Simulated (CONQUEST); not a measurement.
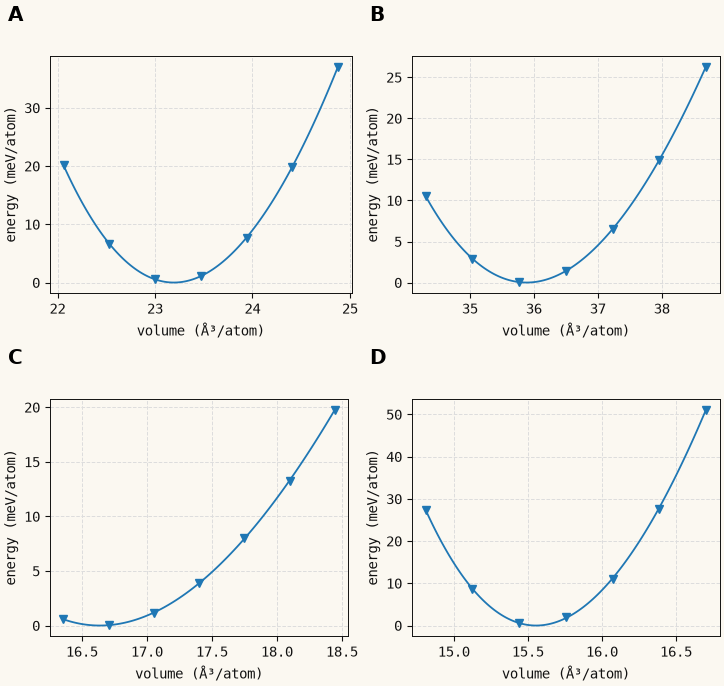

Each panel shows the energy against volume for one of these solids: BaH₂, P6_3/mmc (No. 194); BiTeBr, P3m1 (No. 156); TaP, I4_1md (No. 109); TaSe₂, P-3m1 (No. 164).

Computed with CONQUEST 1.3: DFT in numerical atomic orbitals with pseudopotentials, no spin polarisation; energies at scaled volumes of the given cell, shape and fractions fixed, counted from the fit's minimum, third-order Birch-Murnaghan fit. Level: PBEsol.

Match the panels to the solids.

Answer. A is TaSe₂ (energy from 0.63 meV/atom to 37.09 meV/atom, V0 23.19 Å³/atom, B0 108 GPa); B is BiTeBr (energy from 0.05 meV/atom to 26.31 meV/atom, V0 35.89 Å³/atom, B0 44.5 GPa); C is BaH₂ (energy from 0.02 meV/atom to 19.79 meV/atom, V0 16.64 Å³/atom, B0 38 GPa); D is TaP (energy from 0.58 meV/atom to 51.15 meV/atom, V0 15.55 Å³/atom, B0 223 GPa).

For BaH₂, limits of the calculation: shape and atomic fractions are frozen while scaling, which makes layered, chain and framework solids too stiff.

For BiTeBr, limits of the calculation: spin-orbit coupling left out, heavy elements; shape and atomic fractions are frozen while scaling, which makes layered, chain and framework solids too stiff.

For TaP, limits of the calculation: shape and atomic fractions are frozen while scaling, which makes layered, chain and framework solids too stiff.

For TaSe₂, limits of the calculation: shape and atomic fractions are frozen while scaling, which makes layered, chain and framework solids too stiff.

Run times: 4 timed runs behind this (PBEsol equation of state) took 5.2 to 12 min of wall time each, on one thread of Intel Xeon 6975P-C (Granite Rapids) or Intel Xeon Platinum 8488C (Sapphire Rapids). The hosts were shared with other jobs, which can slow a run.
